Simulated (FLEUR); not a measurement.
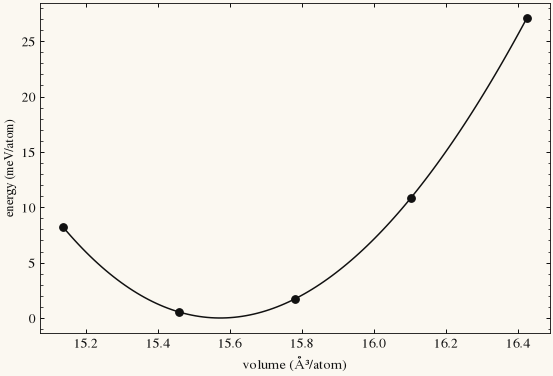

The picture above shows the energy against volume for NbP, space group I4_1md (No. 109).

Cell as given: a = 6.210 Å, b = 6.210 Å, c = 6.210 Å, α = 148.70°, β = 148.70°, γ = 44.85°; 4 atoms.

Computed with FLEUR MaX-R8.1 (later development tree): all-electron LAPW DFT, no spin polarisation; energies at scaled volumes of the given cell, shape and fractions fixed, counted from the fit's minimum, third-order Birch-Murnaghan fit. Level: PBEsol.

```csv
setting,value
k mesh,11×11×11
occupations,Fermi–Dirac
smearing width,0.05 eV
potentials,all electron
program settings,"basis FLAPW, kmax 5.3 1/bohr"
```

Q: Give the fitted equation-of-state parameters.

A: A third-order Birch–Murnaghan fit gives V0 = 15.57 Å³/atom, B0 = 205 GPa and B′ = 4.3.

Note: the atomic fractions, and in a volume scan the shape, are frozen while scaling, which makes layered, chain and framework solids too stiff.
